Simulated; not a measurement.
# Run report: C, geometry relaxation

C (Fd-3m, 2 atoms in the cell), computed with DFT, PBE, plane waves, PAW, no spin polarisation.

The structure derives from an entry of the Crystallography Open Database. Figures and captions count atoms from 1; the log counts them from 0 in places.

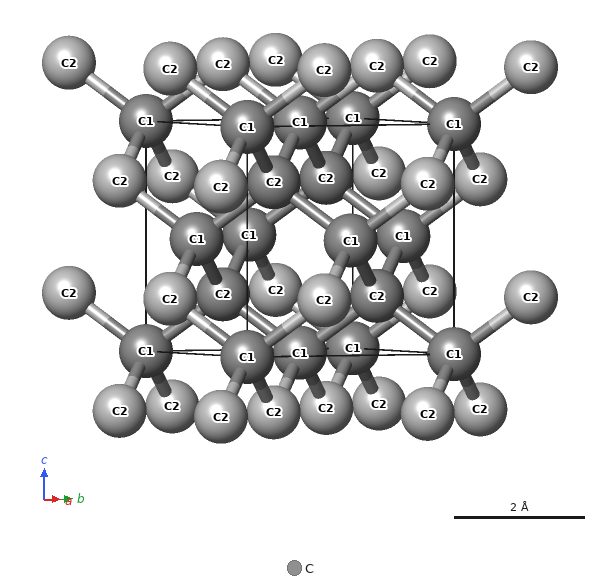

The input geometry (ball-and-stick view of the cell 4 times as large as that of the calculation, set on its symmetry axes, seen at an oblique angle; neighbours outside the cell are drawn fainter; atoms are numbered from 1 in the order of the input). An atom can appear more than once, as a periodic image. Near neighbours in the periodic cell (some may lie outside the picture): C has 4 C at 1.54 Å.

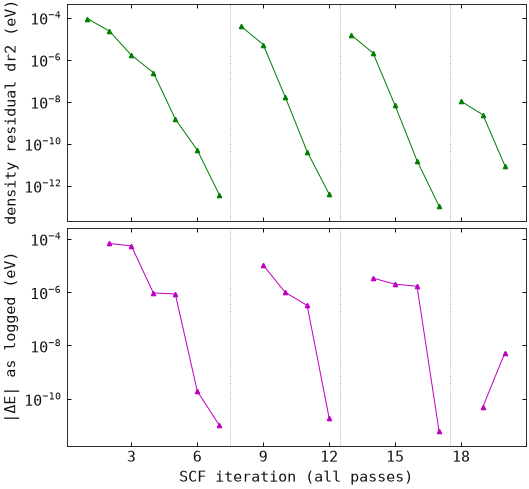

Convergence of the self-consistent field: density residual dr2 and size of the energy change against the SCF iteration. The dotted lines part the SCF passes of the relaxation: geometry steps, rejected trials and re-solves on a re-selected basis. The passes take 7, 5, 5 and 3 iterations.

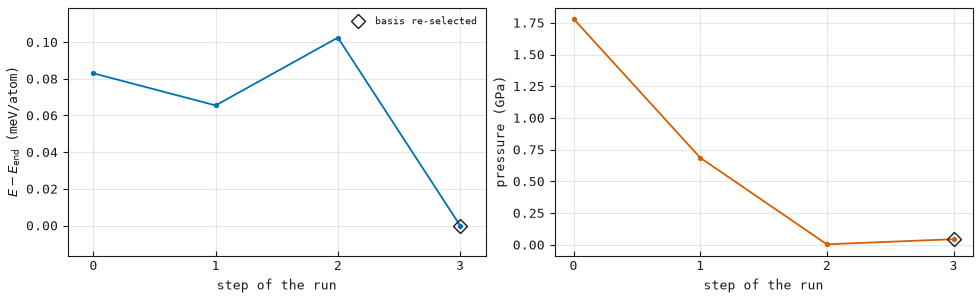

Progress of the relaxation, step by step (the first geometry is step 0 here and step 1 in the log). After 2 geometry steps the energy has risen by next to nothing (0.0 meV per atom). All forces vanish by symmetry, so only the cell relaxes. The pressure goes from 1.78 to 0.04 GPa. No atom moves by more than 0.005 Å relative to the cell. A last SCF at the same geometry on a re-selected plane-wave basis shifts the energy by −0.1 meV per atom.

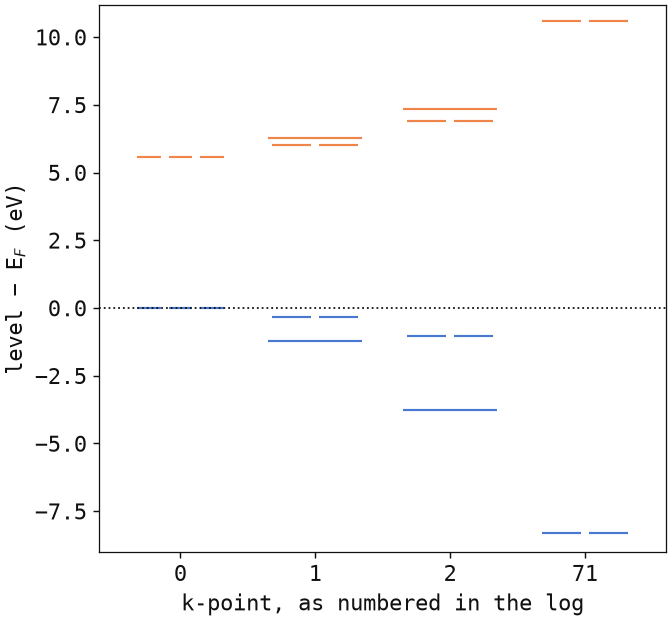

Kohn–Sham levels near the Fermi level (dotted) at the few k-points that the log prints; levels within 0.02 eV of each other stand side by side. Among these points the highest filled and lowest empty levels are 5.58 eV apart; the gap on the full mesh, 4.15 eV, has an edge at a point that isn't printed.

The input that produced these results follows, with the program's output.

The input
```yaml
crystal:
  lattice:
    - [0.0, 1.78337, 1.78337]
    - [1.78337, 0.0, 1.78337]
    - [1.78337, 1.78337, 0.0]
  atoms:
    - { symbol: C, position: [0.0, 0.0, 0.0] }
    - { symbol: C, position: [0.25, 0.25, 0.25] }
basis:
  ecutwfc: 420
kpoints:
  mp_grid: { grid: [12, 12, 12] }
hamiltonian:
  xc: pbe
scf:
  occupations: { method: tetrahedron }
output:
  forces: true
  eigenvalues: true
  stress: true
relax:
  adjacent_minimum: "off"
  f_tol: 0.005
  max_steps: 80
  cell: { stress_tol: 0.05 }
```

Run as:
```bash
dft run input.yaml --threads 1 --pin off --max-ram 2560MiB --backend cpu --events-out ev --progress --plain --runs-dir out
```

Output
```
Warning: relax: with tetrahedron occupations the Hellmann–Feynman forces and the energy need not agree along the walk (scf.occupations.method in the input reference, under Limitations); prefer a smearing scheme for the relaxation and re-run the relaxed geometry with tetrahedron occupations for the final energies/DOS
Warning: output.forces, output.stress, relax.cell or npt_langevin: where a Kohn–Sham band that disperses or a degenerate level is filled in part under the method tetrahedron, the forces or the stress that this run publishes need not agree with its energy (scf.occupations.method in the input reference, under Limitations); prefer a smearing scheme for the forces or the stress
Engine: dft, aarch64-unknown-linux-gnu
Pseudopotentials: kind: paw
Pseudopotential: C, paw, valence charge 4, recommended cutoff 420 eV (normal), C.paw
Functional definition: PBE
  parameter kappa = 0.804
  parameter beta = 0.06672455060314922
  exchange = pbe_x(kappa = kappa, mu = beta*pi^2/3)
  correlation = pbe_c(beta = beta)
Crystal: 2 atoms, lattice volume = 11.344 Å³
Basis set: ecut = 420 eV, 229 PW (Γ), exchange–correlation on 36×36×36 points (8 copies of the dense FFT grid, shifted against one another)
Bands: 8, of which v1, the nominal top of the filled ones, is band 4 counted from 1 (3 counted from 0)
Symmetry: 48 space group operations
Space group: Fd-3m (ITA 227), of the structure as read, at distance tolerance 2.2e-5 Å
k-points: 72 of 1728
Non-local potential: C, projectors of the file, l = 0: 2, l = 1: 2, l = 2: 1
PAW form: soft (Blöchl's): semilocal exchange-correlation on the pseudo side does not see the compensation charge
PAW one-centre angular grid: C, 110 points (default); XC on 64 Gauss nodes
Initial density: superposition of atomic densities (neutral atoms: chi_scale 0, normalization atom), corrected by the library's trained network
Initial wavefunctions: pseudopotential atomic-orbital guess
Functional: x = pbe(κ = 0.804, μ = 0.2195149727645171), c = pbe(β = 0.06672455060314922)
SCF iter   1: F=—  HF=-501.615463 eV  |F-HF|=—  |Δ(HF+E_count)|=         —  Δρ=1.75e-3  dr2=8.93e-5  ethr=1.77e-3  ⟨swp⟩=5.5  Hψ=3878  notcnv=0
preconditioner: auto → none  [insulator: Δε(μ)=4.168 eV  Ē_g=19.631 eV  n_scr=0 (ndim 8)  ℏωp=31.2 eV  f_vac=0.000  ε∞_Penn≈3.5]
SCF iter   2: F=—  HF=-501.615530 eV  |F-HF|=—  |Δ(HF+E_count)|=   6.62e-5  Δρ=8.89e-4  dr2=2.28e-5  ethr=1.12e-6  ⟨swp⟩=2.2  Hψ=1716  notcnv=0
SCF iter   3: F=—  HF=-501.615584 eV  |F-HF|=—  |Δ(HF+E_count)|=   5.39e-5  Δρ=1.43e-4  dr2=1.62e-6  ethr=2.85e-7  ⟨swp⟩=2.8  Hψ=1233  notcnv=0
SCF iter   4: F=—  HF=-501.615583 eV  |F-HF|=—  |Δ(HF+E_count)|=   9.27e-7  Δρ=6.07e-5  dr2=2.41e-7  ethr=2.03e-8  ⟨swp⟩=3.0  Hψ=1082  notcnv=0
SCF iter   5: F=—  HF=-501.615583 eV  |F-HF|=—  |Δ(HF+E_count)|=   8.44e-7  Δρ=4.37e-6  dr2=1.47e-9  ethr=3.02e-9  ⟨swp⟩=3.0  Hψ=1152  notcnv=0
SCF iter   6: F=—  HF=-501.615583 eV  |F-HF|=—  |Δ(HF+E_count)|=  1.92e-10  Δρ=7.98e-7  dr2=4.90e-11  ethr=1.84e-11  ⟨swp⟩=3.0  Hψ=1151  notcnv=0
SCF iter   7: F=-501.615583 eV  HF=-501.615583 eV  |F-HF|=1.14e-13  |Δ(HF+E_count)|=  1.01e-11  Δρ=7.28e-8  dr2=3.71e-13  ethr=1.00e-12  ⟨swp⟩=5.0  Hψ=2008  notcnv=0
SCF 1 converged in 7 iterations: F = -501.615583 eV  dr2 = 3.71e-13
  greatest PAW one-centre occupation: 0.644 electrons in one spin orbital (limit 2), on the C atom at site 1 (counted from 0), in its partial waves of l = 0
relax step   1: F+E_penalty+E_count = -501.61558342 eV  Δ(F+E_penalty+E_count) = +0.000e0 eV  max|allowed force component| = 4.626e-17 eV/Å  Δτ_max = 0.0000 Å  P = +1.782 GPa  Ω = 11.344 Å³  (7 SCF iters, accepted)
Crystal: 2 atoms, lattice volume = 11.371 Å³
Initial density: handed on by an earlier stage of this run
Initial wavefunctions: those handed on with the density
iter 1 solved again at ethr=4.90e-7 eV; its pass at ethr=3.10e-3 eV (dr2=3.92e-5 eV) is discarded
SCF iter   1: F=—  HF=-501.615629 eV  |F-HF|=—  |Δ(HF+E_count)|=         —  Δρ=6.24e-4  dr2=3.79e-5  ethr=4.90e-7  ⟨swp⟩=1.9  Hψ=4306  notcnv=0
preconditioner: auto → none  [insulator: Δε(μ)=4.152 eV  Ē_g=19.594 eV  n_scr=0 (ndim 8)  ℏωp=31.1 eV  f_vac=0.000  ε∞_Penn≈3.5]
SCF iter   2: F=—  HF=-501.615619 eV  |F-HF|=—  |Δ(HF+E_count)|=   1.02e-5  Δρ=2.26e-4  dr2=5.17e-6  ethr=4.74e-7  ⟨swp⟩=3.0  Hψ=1100  notcnv=0
SCF iter   3: F=—  HF=-501.615618 eV  |F-HF|=—  |Δ(HF+E_count)|=   9.76e-7  Δρ=1.98e-5  dr2=1.67e-8  ethr=6.46e-8  ⟨swp⟩=3.0  Hψ=1152  notcnv=0
SCF iter   4: F=—  HF=-501.615618 eV  |F-HF|=—  |Δ(HF+E_count)|=   3.14e-7  Δρ=7.94e-7  dr2=4.11e-11  ethr=2.08e-10  ⟨swp⟩=2.2  Hψ=1146  notcnv=0
SCF iter   5: F=-501.615618 eV  HF=-501.615618 eV  |F-HF|=7.39e-13  |Δ(HF+E_count)|=  1.89e-11  Δρ=1.15e-7  dr2=3.98e-13  ethr=1.00e-12  ⟨swp⟩=5.0  Hψ=2016  notcnv=0
SCF 2 converged in 5 iterations: F = -501.615618 eV  dr2 = 3.98e-13
  greatest PAW one-centre occupation: 0.643 electrons in one spin orbital (limit 2), on the C atom at site 1 (counted from 0), in its partial waves of l = 0
relax step   2: F+E_penalty+E_count = -501.61561825 eV  Δ(F+E_penalty+E_count) = -3.483e-5 eV  max|allowed force component| = 2.220e-16 eV/Å  Δτ_max = 0.0000 Å  P = +0.686 GPa  Ω = 11.371 Å³  energy of the carried Pulay correction = -1.788e-4 eV  (5 SCF iters, accepted)
Crystal: 2 atoms, lattice volume = 11.389 Å³
iter 1 solved again at ethr=1.93e-7 eV; its pass at ethr=3.10e-3 eV (dr2=1.54e-5 eV) is discarded
SCF iter   1: F=—  HF=-501.615547 eV  |F-HF|=—  |Δ(HF+E_count)|=         —  Δρ=3.91e-4  dr2=1.49e-5  ethr=1.93e-7  ⟨swp⟩=1.9  Hψ=4302  notcnv=0
preconditioner: auto → none  [insulator: Δε(μ)=4.149 eV  Ē_g=19.572 eV  n_scr=0 (ndim 8)  ℏωp=31.1 eV  f_vac=0.000  ε∞_Penn≈3.5]
SCF iter   2: F=—  HF=-501.615544 eV  |F-HF|=—  |Δ(HF+E_count)|=   3.32e-6  Δρ=1.41e-4  dr2=2.03e-6  ethr=1.86e-7  ⟨swp⟩=3.0  Hψ=1102  notcnv=0
SCF iter   3: F=—  HF=-501.615542 eV  |F-HF|=—  |Δ(HF+E_count)|=   1.97e-6  Δρ=1.24e-5  dr2=6.56e-9  ethr=2.54e-8  ⟨swp⟩=3.0  Hψ=1152  notcnv=0
SCF iter   4: F=—  HF=-501.615544 eV  |F-HF|=—  |Δ(HF+E_count)|=   1.65e-6  Δρ=4.91e-7  dr2=1.52e-11  ethr=1.00e-12  ⟨swp⟩=4.2  Hψ=2884  notcnv=0
SCF iter   5: F=-501.615544 eV  HF=-501.615544 eV  |F-HF|=3.98e-13  |Δ(HF+E_count)|=  6.20e-12  Δρ=5.79e-8  dr2=1.06e-13  ethr=1.00e-12  ⟨swp⟩=4.0  Hψ=2529  notcnv=0
SCF 3 converged in 5 iterations: F = -501.615544 eV  dr2 = 1.06e-13
relax step   3: F+E_penalty+E_count = -501.61554352 eV  Δ(F+E_penalty+E_count) = +7.473e-5 eV  max|allowed force component| = 1.735e-16 eV/Å  Δτ_max = 0.0000 Å  P = +0.003 GPa  Ω = 11.389 Å³  energy of the carried Pulay correction = -2.911e-4 eV  (5 SCF iters, accepted)
Initial wavefunctions: pseudopotential atomic-orbital guess (no wavefunctions were taken with the density)
iter 1 solved again at ethr=2.40e-8 eV; its pass at ethr=3.10e-3 eV (dr2=1.92e-6 eV) is discarded
SCF iter   1: F=—  HF=-501.615749 eV  |F-HF|=—  |Δ(HF+E_count)|=         —  Δρ=2.52e-5  dr2=1.04e-8  ethr=2.40e-8  ⟨swp⟩=3.4  Hψ=6025  notcnv=0
preconditioner: auto → none  [insulator: Δε(μ)=4.151 eV  Ē_g=19.571 eV  n_scr=0 (ndim 8)  ℏωp=31.1 eV  f_vac=0.000  ε∞_Penn≈3.5]
SCF iter   2: F=—  HF=-501.615749 eV  |F-HF|=—  |Δ(HF+E_count)|=  5.04e-11  Δρ=1.26e-5  dr2=2.32e-9  ethr=1.30e-10  ⟨swp⟩=2.7  Hψ=1147  notcnv=0
SCF iter   3: F=-501.615749 eV  HF=-501.615749 eV  |F-HF|=2.73e-11  |Δ(HF+E_count)|=   5.33e-9  Δρ=7.71e-7  dr2=8.66e-12  ethr=1.00e-12  ⟨swp⟩=4.0  Hψ=2825  notcnv=0
SCF 4 converged in 3 iterations: F = -501.615749 eV  dr2 = 8.66e-12
relax step   4: F+E_penalty+E_count = -501.61574929 eV  Δ(F+E_penalty+E_count) = -2.058e-4 eV  max|allowed force component| = 2.405e-16 eV/Å  Δτ_max = 0.0000 Å  P = +0.044 GPa  Ω = 11.389 Å³  stress off target by 4.37e-2 GPa  SCF on the basis re-selected at this cell (its energy is not comparable with the rows above)  (3 SCF iters)
basis re-selected at this cell: Δ(F+E_penalty+E_count) = -2.058e-4 eV, ΔP = +0.040 GPa vs the last step (what re-selecting the basis moved, of the pressure what is left beyond the Pulay correction that the steps carried, after the strain that the cell walked since its last selection, with what the two solves' SCF thresholds leave and, on support functions, any second-order correction that the steps lacked; it is no measure of the basis error at this ecutwfc). This SCF's stress stands 4.37e-2 GPa from its target on what of the cell is left free (relax.cell.stress_tol is 5.00e-2 GPa) and its largest allowed force component is 2.41e-16 eV/Å (relax.f_tol is 5.00e-3 eV/Å): within both
SCF converged after 3 iterations
Stability not checked: this state was not tested for a lower state beside it, because cold or Methfessel-Paxton smearing, or corrected tetrahedra, fill the levels in a way that the test cannot read (fill_not_monotonic; see scf.lower_state_search)
Free energy (F): -501.615749 eV
Harris-Foulkes:  -501.615749 eV  (|F-HF|=2.73e-11)
Internal energy: -501.615749 eV  (E = F + TS)
E sigma→0 (E₀):  -501.615749 eV
Fermi energy:    13.244973 eV
--- Per-component energies (eV) ---
  E_band       = 34.328722
  E_kinetic    = 184.261889
  E_local      = -122.690334  (includes V_loc(G=0)·N_el)
  E_nonlocal   = 53.268467
  E_hartree    = 26.824144
  E_xc         = -97.360203
  E_vxc        = -120.863540  (∫ρ·V_xc dr)
  E_paw        = -198.419547  (= ΣΔE_a)
  E_vpaw       = -13.296070  (= ΣTr[D̂ρ^β])
  E_aug_tail   = 0.000018  (compensation charges beyond the density's cutoff)
  E_ewald      = -347.500183
  E_smearing   = -0.000000  (= −TS)
  E_closure    = -0.000000  (closes the sum)
  Σ components = -501.615749   (vs F -501.615749, Δ=0.00e0)
--- Forces (eV/Å), atoms counted from 1 ---
  atom   1  C     -0.00000000    -0.00000000    -0.00000000
  atom   2  C      0.00000000     0.00000000     0.00000000
  max |Σ_I F_I| component: 1.18e-16 eV/Å
--- Stress (GPa, compression-positive) ---
        0.043693       0.000000       0.000000
        0.000000       0.043693      -0.000000
       -0.000000      -0.000000       0.043693
  P = ⅓ Tr σ = 0.0437 GPa (0.437 kbar)
--- Band table (eV; the first three rows and the last of 72) ---
  k-point 0: bands = ["-8.1808", "13.2450", "13.2450", "13.2450", "18.8278", "18.8278", "18.8278", "26.4323"]
  k-point 1: bands = ["-7.9891", "12.0210", "12.9226", "12.9226", "19.2486", "19.2486", "19.5376", "26.6019"]
  k-point 2: bands = ["-7.4164", "9.4975", "12.2230", "12.2230", "20.1632", "20.1632", "20.6115", "27.0915"]
  k-point 71: bands = ["1.2896", "1.2896", "4.9519", "4.9519", "23.8500", "23.8500", "25.4972", "25.4972"]
--- Relaxed structure (3 steps of the walk, 3 accepted, 1 SCFs on fresh bases) ---
  F+E_penalty+E_count = -501.61574929 eV   max|allowed force component| = 2.405e-16 eV/Å   (the final SCF, on the basis selected at the relaxed cell)
  cell:  # Å, volume = 11.3889 Å³
    - [4.453474579532766e-35, 1.7857367758078475, 1.7857367758078475]
    - [1.7857367758078475, 9.872283313735204e-35, 1.7857367758078475]
    - [1.7857367758078475, 1.7857367758078475, 2.224249315140946e-35]
  atoms:
    - { symbol: C, position: [-6.074654130762658e-35, 2.8123398753530834e-35, 1.2374295451553564e-35] }
    - { symbol: C, position: [0.25, 0.25, 0.25] }
```

Trajectory as extended XYZ (Å, eV, eV/Å), 4 frames, from step=1 to step=4
```
2
Lattice="0.0000 1.7834 1.7834 1.7834 0.0000 1.7834 1.7834 1.7834 0.0000" Properties=species:S:1:pos:R:3:forces:R:3 step=1 energy=-501.61558 pressure_GPa=1.78
C     0.0000    0.0000    0.0000    0.0000   0.0000   0.0000
C     0.8917    0.8917    0.8917    0.0000   0.0000   0.0000
2
Lattice="0.0000 1.7848 1.7848 1.7848 0.0000 1.7848 1.7848 1.7848 0.0000" Properties=species:S:1:pos:R:3:forces:R:3 step=2 energy=-501.61562 pressure_GPa=0.69
C     0.0000    0.0000    0.0000    0.0000   0.0000   0.0000
C     0.8924    0.8924    0.8924    0.0000   0.0000   0.0000
2
Lattice="0.0000 1.7857 1.7857 1.7857 0.0000 1.7857 1.7857 1.7857 0.0000" Properties=species:S:1:pos:R:3:forces:R:3 step=3 energy=-501.61554 pressure_GPa=0.00
C     0.0000    0.0000    0.0000    0.0000   0.0000   0.0000
C     0.8929    0.8929    0.8929    0.0000   0.0000   0.0000
2
Lattice="0.0000 1.7857 1.7857 1.7857 0.0000 1.7857 1.7857 1.7857 0.0000" Properties=species:S:1:pos:R:3:forces:R:3 step=4 energy=-501.61575 pressure_GPa=0.04
C     0.0000    0.0000    0.0000    0.0000   0.0000   0.0000
C     0.8929    0.8929    0.8929    0.0000   0.0000   0.0000
```

Key numbers

| quantity | value |
| --- | --- |
| outcome | converged |
| space group (tolerance 0.01 Å) | Fd-3m (227) |
| electrons treated | 8 |
| free energy | −501.6157 eV |
| Fermi energy | 13.245 eV |
| gap on the k-point mesh | 4.15 eV |
| pressure | 0.04 GPa |
| final volume | 11.39 Å³ |
| largest force (length of the vector) at the end | under 0.001 eV/Å |
| final cell | a = 2.525 Å, b = 2.525 Å, c = 2.525 Å, α = 60.00°, β = 60.00°, γ = 60.00° |
| hardware | 1 thread of Arm Neoverse V2, 24 GiB of memory available, shared host |
| wall time | 1.8 s |
| peak memory | 0.25 GiB |

Settings noted for this run: scf.occupations.width removed; scf.occupations.method set to tetrahedron (from gaussian).
